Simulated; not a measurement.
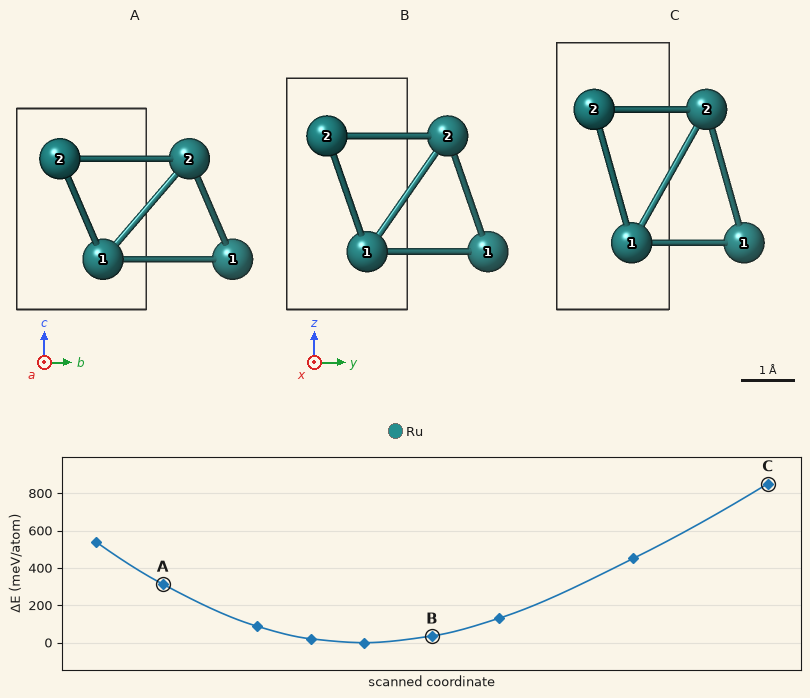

Frames of a one-coordinate scan of crystalline Ru (P6_3/mmc). x, y and z are the Cartesian axes of the input. The picture is a ball-and-stick view of the cell of the calculation, repeated 2 × 2 × 1 with one cell outlined, seen along the a axis.

Theory: DFT PBEsol, scalar-relativistic, plane waves, PAW. Set-up: plane-wave cutoff 420 eV; k-point mesh 30 × 30 × 16; occupations gaussian; smearing width 0.15 eV; no spin polarisation. Energies (free energies at the smearing named) are counted from the relaxed crystal.

**What is being scanned?**

The ratio of the cell's length along z to its lengths across, counted as 1 for the reference, is changed at fixed volume (a c/a path), with the atoms kept at their fractional coordinates. In the frames the relative ratio is 0.85 (A), 1.05 (B), 1.30 (C). The lowest computed point lies at the relative ratio 1.00 (0 meV/atom). At the ends of the scan the energy is 541 meV/atom (0.80) and 851 meV/atom (1.30). The distortion keeps the space group P6_3/mmc. At the relative ratio 1.30 the cell of the drawing goes a 2.690 → 2.464 Å, b 2.690 → 2.464 Å, c 4.252 → 5.065 Å.

Timing: 9 of the runs behind this (PBEsol single point; inputs of 2 atoms) needed 20 to 29 s of wall time each (median 22 s), on one thread of Arm Neoverse V1. Launch command: `dft run input.yaml --threads 1 --pin off --max-ram 2560MiB --backend cpu --events-out ev --progress --plain --runs-dir out`. The hosts were shared, and the program was a development build.
